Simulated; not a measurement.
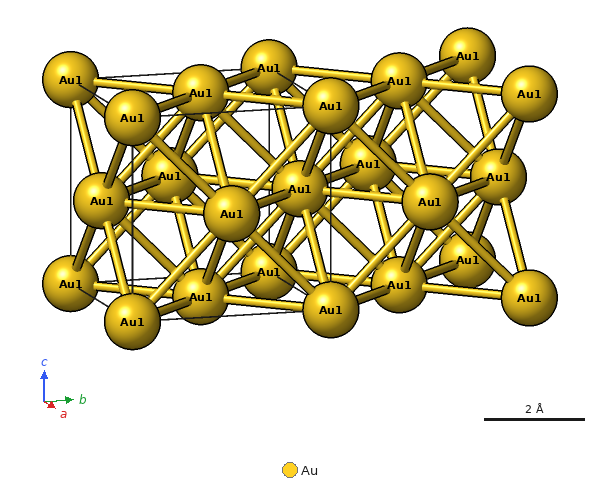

Fig. 1: The input geometry (ball-and-stick view of the cell 4 times as large as that of the calculation, set on its symmetry axes, repeated 1 × 2 × 1, seen slightly off an axis; atoms are numbered from 1 in the order of the input). Near neighbours in the crystal (not all of them lie inside the picture): Au has 12 Au at 2.94 Å.

**Band-structure calculation of Au**

The run: band-structure calculation of Au (Fm-3m, 1 atom in the cell). Method and program: DFT HSE06, scalar-relativistic, plane waves, PAW, no spin polarisation (unnamed code).

The structure derives from an entry of the Crystallography Open Database. Figures and captions count atoms from 1; the log counts them from 0 in places.

Output
```
Warning: output.stress: scf.convergence.dr2_threshold = 1e-7 eV (the SCF's general default) is looser than the 1e-10 eV advised for a printed stress (1e-10 eV for each atom of the cell: 1). What an SCF threshold leaves in a stress goes as its square root, and in the free energy as the threshold itself, and one threshold admits the most on a small cell: of the crystals measured, under no hybrid functional and no lock of the moments, on runs that ended without the residual-converged pass, on stresses that held no estimate of that error, the worst erred by over 100 MPa in a component at 1e-7 eV an atom and by under 5 at 1e-10. Set scf.convergence.dr2_threshold to 1e-10 eV or tighter. The threshold is an SCF's pass mark: one that does not reach it within its budget of iterations ends unconverged, or closes short of it on a stop that the run arms, and scf.convergence.dr2_threshold's page says what that costs each kind of run
Warning: output.stress: scf.exx.energy_threshold = 1e-6 eV is looser than the 1e-8 eV advised for a stress under a hybrid functional (1e-8 eV for each atom of the cell: 1). Every SCF of the exchange loop can meet its threshold on dr2 while the loop round them stops early: no threshold on dr2 bounds what that leaves in the stress. Set scf.exx.energy_threshold to 1e-8 eV or tighter. The threshold is the loop's pass mark: a loop that does not reach it within its budget of cycles ends unconverged, and scf.exx.energy_threshold's page has the law
Engine: dft, x86_64-unknown-linux-gnu
Pseudopotentials: kind: paw
Pseudopotential: Au, paw, valence charge 19, recommended cutoff 420 eV (normal), Au.paw
Functional definition: HSE06
  parameter a = 0.25
  parameter omega = 0.11/bohr
  exchange = pbe_x - a*pbe_x_sr(omega) + a*exact_x_sr(omega)
  correlation = pbe_c
Crystal: 1 atoms, lattice volume = 17.973 Å³
Basis set: ecut = 420 eV, 339 PW (Γ), exchange–correlation on 40×40×40 points (8 copies of the dense FFT grid, shifted against one another)
Bands: 14, of which v1, the nominal top of the filled ones, is band 10 counted from 1 (9 counted from 0)
Symmetry: 48 space group operations
Space group: Fm-3m (ITA 225), of the structure as read, at distance tolerance 2.6e-5 Å
k-points: 47 of 1000
Non-local potential: Au, projectors of the file, l = 0: 3, l = 1: 2, l = 2: 2, l = 3: 1
PAW form: soft (Blöchl's): semilocal exchange-correlation on the pseudo side does not see the compensation charge
PAW frozen core: Au, regenerated for the run's functional, and the local potential with it (the file was generated under x = pbe(κ = 0.804, μ = 0.2195149727645171), c = pbe(β = 0.06672455060314922))
PAW one-centre angular grid: Au, 590 points (default); XC on 64 Gauss nodes
Initial density: superposition of atomic densities (neutral atoms: chi_scale 0, normalization atom), corrected by the library's trained network
Initial wavefunctions: pseudopotential atomic-orbital guess
Functional: x = pbe(κ = 0.804, μ = 0.2195149727645171), c = pbe(β = 0.06672455060314922), warm-up for x = pbe(κ = 0.804, μ = 0.2195149727645171) + 0.25 (exact − pbe) at short range (hse, ω = 0.20786987370883472 Å⁻¹), c = pbe(β = 0.06672455060314922); HSE06 as pw.x's `hse` composes it (authors' and Libxc's form: `xc: wpbeh`)
SCF iter   1: F=—  HF=-13149.312481 eV  |F-HF|=—  |Δ(HF+E_count)|=         —  Δρ=4.49e-3  dr2=2.61e-3  ethr=1.77e-3  ⟨swp⟩=7.7  Hψ=2845  notcnv=0
preconditioner: auto → none  [insulator: Δε(μ)=0.222 eV  Ē_g=15.455 eV  σ=0.100 eV  W_gap=0.83  n_scr=8 (ndim 8)  ℏωp=29.0 eV  f_vac=0.000  D(μ)=0.42/eV (n_scr^D=0)]
SCF iter   2: F=—  HF=-13149.311925 eV  |F-HF|=—  |Δ(HF+E_count)|=   5.56e-4  Δρ=1.34e-3  dr2=2.70e-4  ethr=1.38e-5  ⟨swp⟩=3.0  Hψ=1520  notcnv=0
iter 3 solved again at ethr=6.99e-8 eV; its pass at ethr=1.42e-6 eV (dr2=1.33e-5 eV) is discarded
SCF iter   3: F=—  HF=-13149.311887 eV  |F-HF|=—  |Δ(HF+E_count)|=   3.84e-5  Δρ=5.94e-4  dr2=1.33e-5  ethr=6.99e-8  ⟨swp⟩=2.0  Hψ=2412  notcnv=0
SCF iter   4: F=—  HF=-13149.311917 eV  |F-HF|=—  |Δ(HF+E_count)|=   2.99e-5  Δρ=4.55e-5  dr2=8.24e-8  ethr=6.99e-8  ⟨swp⟩=2.0  Hψ=2383  notcnv=0
SCF iter   5: F=—  HF=-13149.311917 eV  |F-HF|=—  |Δ(HF+E_count)|=   2.28e-7  Δρ=3.40e-6  dr2=9.54e-10  ethr=4.34e-10  ⟨swp⟩=3.0  Hψ=1374  notcnv=0
SCF iter   6: F=-13149.311917 eV  HF=-13149.311917 eV  |F-HF|=1.82e-12  |Δ(HF+E_count)|=  3.64e-12  Δρ=1.72e-7  dr2=1.69e-12  ethr=5.02e-12  ⟨swp⟩=3.0  Hψ=1544  notcnv=0
SCF 1 converged in 6 iterations: F = -13149.311917 eV  dr2 = 1.69e-12
  greatest PAW one-centre occupation: 1.000 electrons in one spin orbital (limit 2), on the Au atom at site 0 (counted from 0), in its partial waves of l = 0
Initial density: handed on by an earlier stage of this run
Initial wavefunctions: those handed on with the density
Functional: x = pbe(κ = 0.804, μ = 0.2195149727645171) + 0.25 (exact − pbe) at short range (hse, ω = 0.20786987370883472 Å⁻¹), c = pbe(β = 0.06672455060314922); HSE06 as pw.x's `hse` composes it (authors' and Libxc's form: `xc: wpbeh`)
Exchange kernel: α = 0.2500, screened, ω = 0.2079 Å⁻¹, Wigner–Seitz truncation, v(0) = 1046.9240 eV·Å³, q-mesh 10×10×10, nearest image of the exchange supercell L = 29.40 Å, pair-density grid 12×12×12, without the augmentation charges, whose exchange is taken in its separable form by FFT convolution over the k-point mesh (sized by the pseudopotential files, 18×18×18 at the most), smooth part of the exact exchange by density-matrix convolution
Frozen-core exchange: fock
iter 1 solved again at ethr=2.02e-4 eV; its pass at ethr=1.00e-1 eV (dr2=3.83e-2 eV) is discarded
SCF iter   1: F=—  HF=-13152.245187 eV  |F-HF|=—  |Δ(HF+E_count)|=         —  Δρ=1.43e-2  dr2=4.09e-2  ethr=2.02e-4  ⟨swp⟩=2.7  Hψ=2682  notcnv=0
preconditioner: auto → none  [insulator: Δε(μ)=0.301 eV  Ē_g=17.460 eV  σ=0.100 eV  W_gap=0.85  n_scr=8 (ndim 8)  ℏωp=29.0 eV  f_vac=0.000  D(μ)=0.32/eV (n_scr^D=0)]
SCF iter   2: F=—  HF=-13152.232172 eV  |F-HF|=—  |Δ(HF+E_count)|=   1.30e-2  Δρ=4.92e-3  dr2=2.73e-3  ethr=1.96e-4  ⟨swp⟩=3.0  Hψ=1567  notcnv=0
SCF iter   3: F=—  HF=-13152.236350 eV  |F-HF|=—  |Δ(HF+E_count)|=   4.18e-3  Δρ=2.76e-3  dr2=7.71e-4  ethr=1.10e-5  ⟨swp⟩=3.0  Hψ=1354  notcnv=0
SCF iter   4: F=—  HF=-13152.236166 eV  |F-HF|=—  |Δ(HF+E_count)|=   1.84e-4  Δρ=1.19e-3  dr2=9.87e-5  ethr=3.52e-6  ⟨swp⟩=2.4  Hψ=1143  notcnv=0
SCF iter   5: F=—  HF=-13152.236313 eV  |F-HF|=—  |Δ(HF+E_count)|=   1.47e-4  Δρ=3.78e-4  dr2=3.28e-5  ethr=3.72e-7  ⟨swp⟩=3.0  Hψ=1439  notcnv=0
SCF iter   6: F=-13152.236303 eV  HF=-13152.236303 eV  |F-HF|=4.06e-9  |Δ(HF+E_count)|=   9.81e-6  Δρ=9.79e-6  dr2=1.36e-7  ethr=1.40e-7  ⟨swp⟩=3.0  Hψ=1373  notcnv=0
SCF 2 stopped early in 6 iterations: F = -13152.236303 eV  dr2 = 1.36e-7
  greatest PAW one-centre occupation: 1.005 electrons in one spin orbital (limit 2), on the Au atom at site 0 (counted from 0), in its partial waves of l = 0
hybrid outer 1: dexx = +5.215e-3 eV, tail = 2.36e-5 eV
Exchange kernel: α = 0.2500, screened, ω = 0.2079 Å⁻¹, Wigner–Seitz truncation, v(0) = 1046.9240 eV·Å³, q-mesh 10×10×10, nearest image of the exchange supercell L = 29.40 Å, pair-density grid 12×12×12, without the augmentation charges, whose exchange is taken in its separable form by FFT convolution over the k-point mesh (sized by the pseudopotential files, 18×18×18 at the most), smooth part of the exact exchange by density-matrix convolution
Frozen-core exchange: fock
SCF iter   1: F=—  HF=-13152.236447 eV  |F-HF|=—  |Δ(HF+E_count)|=         —  Δρ=1.72e-4  dr2=5.13e-6  ethr=6.21e-7  ⟨swp⟩=4.0  Hψ=1804  notcnv=0
preconditioner: auto → none  [insulator: Δε(μ)=0.303 eV  Ē_g=17.357 eV  σ=0.100 eV  W_gap=0.86  n_scr=8 (ndim 8)  ℏωp=29.0 eV  f_vac=0.000  D(μ)=0.32/eV (n_scr^D=0)]
SCF iter   2: F=—  HF=-13152.236446 eV  |F-HF|=—  |Δ(HF+E_count)|=   1.40e-6  Δρ=2.05e-5  dr2=3.85e-8  ethr=2.53e-8  ⟨swp⟩=3.0  Hψ=1342  notcnv=0
SCF iter   3: F=—  HF=-13152.236446 eV  |F-HF|=—  |Δ(HF+E_count)|=   1.69e-7  Δρ=1.58e-5  dr2=3.99e-8  ethr=8.39e-11  ⟨swp⟩=3.2  Hψ=1799  notcnv=0  defer=1
SCF iter   4: F=-13152.236446 eV  HF=-13152.236446 eV  |F-HF|=3.27e-11  |Δ(HF+E_count)|=   1.38e-8  Δρ=7.75e-7  dr2=2.76e-10  ethr=8.39e-11  ⟨swp⟩=3.0  Hψ=1548  notcnv=0
SCF 3 converged in 4 iterations: F = -13152.236446 eV  dr2 = 2.76e-10
  Residual-converged pass: ⟨swp⟩=2.0  Hψ=941  notcnv=0  max |occ|·‖R‖ = 2.2e-6 eV (tolerance 2.4e-6 eV)  dr2=2.76e-10  dr2_onsite=8.91e-12  max |Δocc| = 6.8e-14
```

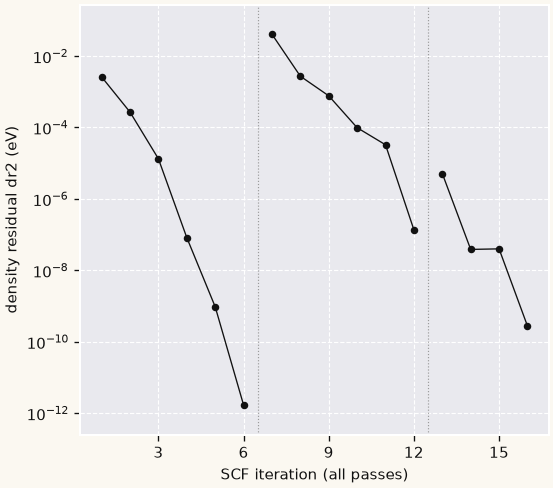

Fig. 2: Convergence of the self-consistent field: density residual dr2 against the SCF iteration. The run starts with a semilocal functional; after that each stretch between dotted lines is one SCF of the hybrid functional between two exact rebuilds of the exchange operator by the outer loop. Early passes are stopped at a loose threshold. The passes take 6, 6 and 4 iterations.

```
hybrid outer 2: dexx = +2.877e-7 eV, tail = 1.08e-8 eV, Δε = 3.41e-3 eV (about 7.66e-5 eV left of the loop's levels)
NSCF: frozen V_eff on 26 k-points
hybrid SCF converged: 2 outer / 10 inner (+6 warm-up), last move |dexx| = 2.88e-7 eV, tail = 1.08e-8 eV
Stability not checked: this state was not tested for a lower state beside it, because the functional holds exact exchange (a hybrid, or Hartree-Fock), whose exchange loop this test does not read (fock_operator; see scf.lower_state_search)
Free energy (F): -13152.236446 eV
Frozen-core exchange: fock
Harris-Foulkes:  -13152.236446 eV  (|F-HF|=3.27e-11)
Internal energy: -13152.234826 eV  (E = F + TS)
E sigma→0 (E₀):  -13152.235636 eV
Entropy (-TS):   -0.001620 eV (-1.620 meV/atom)
Fermi energy:    18.856944 eV
--- Per-component energies (eV) ---
  E_band       = -274.097265
  E_kinetic    = 605.104495
  E_local      = -1788.156618  (includes V_loc(G=0)·N_el)
  E_nonlocal   = 76.436640
  E_hartree    = 759.473896
  E_xc         = -181.514250
  E_vxc        = -217.331628  (∫ρ·V_xc dr)
  E_exx        = -70.984435  (= α·E_x^exact, valence–valence)
  E_paw        = -9684.804568  (= ΣΔE_a)
  E_vpaw       = -327.130821  (= ΣTr[D̂ρ^β])
  E_aug_tail   = 0.001396  (compensation charges beyond the density's cutoff)
  E_ewald      = -2865.886339
  E_core_change = -1.905042  (= ΣΔE_core)
  E_smearing   = -0.001620  (= −TS)
  E_closure    = 0.000000  (closes the sum)
  Σ components = -13152.236446   (vs F -13152.236446, Δ=-1.82e-12)
--- Forces (eV/Å), atoms counted from 1 ---
  atom   1  Au    -0.00000000     0.00000000     0.00000000
  max |Σ_I F_I| component: 1.11e-31 eV/Å
--- Stress (GPa, compression-positive) ---
       -2.558393       0.000000       0.000000
        0.000000      -2.558393      -0.000000
        0.000000      -0.000000      -2.558393
  P = ⅓ Tr σ = -2.5584 GPa (-25.584 kbar)
--- Band table (eV; the first three rows and the last of 47) ---
  k-point 0: bands = ["-90.8661", "-40.9747", "-40.9747", "-40.9747", "8.7076", "13.4422", "13.4422", "13.4422", "14.8889", "14.8889", "34.3482", "38.2656", "38.2656", "38.2656"]
  k-point 1: bands = ["-90.8652", "-40.9953", "-40.9782", "-40.9782", "9.0788", "13.3486", "13.5568", "13.5568", "14.8492", "14.8492", "34.6758", "36.3734", "38.6456", "38.6456"]
  k-point 2: bands = ["-90.8629", "-41.0493", "-40.9875", "-40.9875", "10.0474", "13.2810", "13.7252", "13.7252", "14.9141", "14.9141", "32.7056", "35.4731", "39.4775", "39.4775"]
  k-point 46: bands = ["-90.8533", "-41.1439", "-41.1066", "-41.0655", "12.0863", "12.4851", "13.7723", "15.0018", "16.5214", "24.4134", "24.4512", "26.9989", "28.8748", "41.1406"]
--- Löwdin populations: 1 site ---
  site symbol       q [e]
     0     Au     18.8583
  spilling = 0.007459 (of n_electrons = 19.000000)
```

File populations.tsv
```
# site	symbol	l	j	q
# orbitals = lowdin
# n_electrons = 19.000000
# spilling = 0.007459
0	Au	0_5S	-	1.996001
0	Au	0_6S	-	1.056844
0	Au	1_5P	-	5.998765
0	Au	2_5D	-	9.806660
```

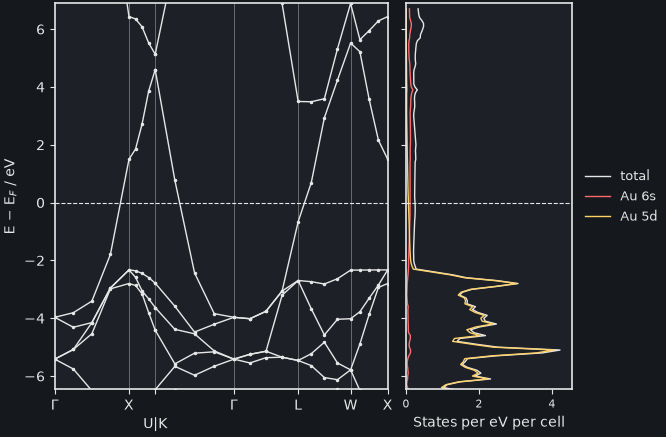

Fig. 3: Band structure along Γ–X–U|K–Γ–L–W–X and density of states (projected on Löwdin-orthogonalised atomic shells), with energies from the Fermi level. Bands cross the Fermi level: a metal at this level of theory.

This output came from the following input.

Input file
```yaml
crystal:
  lattice:
    - [0.0, 2.0790566519, 2.0790566519]
    - [2.0790566519, 0.0, 2.0790566519]
    - [2.0790566519, 2.0790566519, 0.0]
  atoms:
    - { symbol: Au, position: [0.0, 0.0, 0.0] }
basis:
  ecutwfc: 420
kpoints:
  mp_grid: { grid: [10, 10, 10] }
  band_path:
    path:
      - [[0.0, 0.0, 0.0], [0.5, 0.0, 0.5], [0.625, 0.25, 0.625]]
      - [[0.375, 0.375, 0.75], [0.0, 0.0, 0.0], [0.5, 0.5, 0.5], [0.5, 0.25, 0.75], [0.5, 0.0, 0.5]]
    npoints: 4
hamiltonian:
  xc: hse06
scf:
  occupations: { method: gaussian, width: 0.1 }
output:
  forces: true
  stress: true
  eigenvalues: true
  populations: true
  dos: { projected: true, de: 0.02 }
  bader: false
```

Command:
```bash
dft run input.yaml --threads 2 --pin off --max-ram 5120MiB --backend cpu --events-out ev --progress --plain --runs-dir out
```

Summary

- outcome: converged
- space group (tolerance 0.01 Å): Fm-3m (225)
- electrons treated: 19
- free energy: −13152.2364 eV
- Fermi energy: 18.857 eV
- gap on the k-point mesh: none (metallic)
- pressure: −2.56 GPa
- largest force (length of the vector): under 0.001 eV/Å
- hardware: 2 threads of AMD EPYC (Zen 3), 32 GiB of memory available, shared host
- wall time: 2.5 min (CPU time 4.8 min)
- peak memory: 1.7 GiB

Warnings of the run: the exchange loop's threshold is looser than advised for the stress; the SCF threshold is looser than advised for the printed stress. Spin–orbit coupling is left out, which matters for Au.
